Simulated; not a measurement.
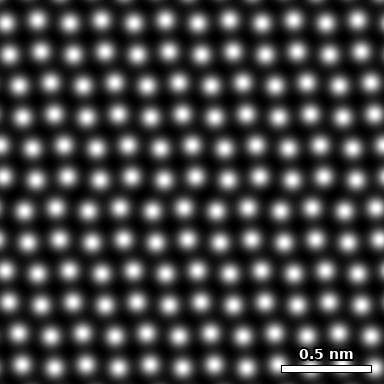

Integrated-DPC-like image of Ge (Fmmm, No. 69) along [101]. Simulated as the projected potential of neutral atoms (B = 0.5 Å²) blurred by a 0.71 Å probe, the thin-sample limit of integrated differential phase contrast.

One planar defect was built into the perfect crystal by geometry alone, without relaxation. Host structure: the geometry relaxed with DFT PBEsol, scalar-relativistic, plane waves, PAW.

Find the planar defect and say what kind it is.

A planar fault (a stacking fault) runs horizontally about 11 Å below the top edge. The part above it is shifted along the boundary by 1/3 of the 3.67 Å repeat of the rows (1.2 Å to the right, the same as 2.4 Å to the left); both parts keep the same orientation.

The PBEsol cell relaxation behind this (4 atoms in its input) took 2.3 min of wall time on one thread (processor not recorded). The program was a development build.
